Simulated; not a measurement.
Cell and atoms:

```yaml
crystal:
  lattice:
    - [6.13675, 0.00000, 0.00000]
    - [0.00000, 6.13675, 0.00000]
    - [0.00000, 0.00000, 5.03980]
  atoms:
    - { symbol: Si, position: [0.00000, 0.00000, 0.75000] }
    - { symbol: Si, position: [0.00000, 0.00000, 0.25000] }
    - { symbol: Ta, position: [0.83693, 0.66307, 0.50000] }
    - { symbol: Ta, position: [0.33693, 0.83693, 0.50000] }
    - { symbol: Ta, position: [0.66307, 0.83693, 0.00000] }
    - { symbol: Ta, position: [0.16307, 0.66307, 0.00000] }
    - { symbol: Si, position: [0.50000, 0.50000, 0.25000] }
    - { symbol: Si, position: [0.50000, 0.50000, 0.75000] }
    - { symbol: Ta, position: [0.33693, 0.16307, 0.00000] }
    - { symbol: Ta, position: [0.83693, 0.33693, 0.00000] }
    - { symbol: Ta, position: [0.16307, 0.33693, 0.50000] }
    - { symbol: Ta, position: [0.66307, 0.16307, 0.50000] }
```

Question: What crystal do these data define?

Answer: The formula is Ta2Si. The lattice is body-centred tetragonal and the space group I4/mcm (No. 140). With Z = 4, the cell contains 8 Ta, 4 Si. By contacts within bonding range, the coordination numbers are Ta 7 and Si 10. Some metal-metal contacts may not be counted.

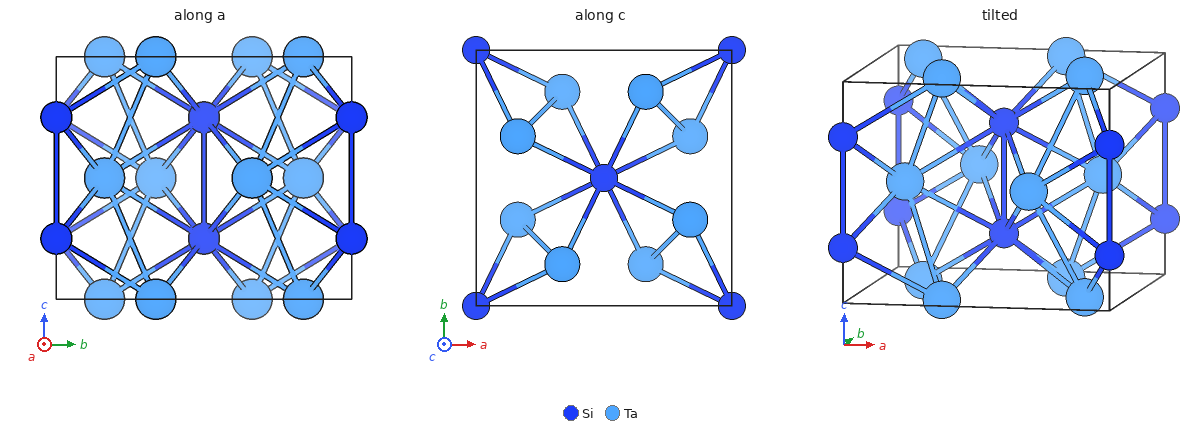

The figure gives a ball-and-stick picture of the atoms, viewed along the a axis, along the c axis and slightly off an axis. One conventional unit cell is framed, with atoms on its boundary repeated.

The initial geometry was a structure based on an entry of the Materials Project. Earlier steps of the study, as a rule a relaxation of our own, may have changed the cell and positions, so they can lie some per cent off the listed ones. It went into a calculation with the program.

The PBEsol single point behind this (6 atoms in its input) took 16 s on 4 threads of Arm Neoverse V1, with a peak memory of 0.78 GiB. Command: `dft run input.yaml --threads 4 --pin off --max-ram 9216MiB --backend cpu --events-out ev --progress --plain --runs-dir out`. The host was shared, so the time is rough. The program was a development build.
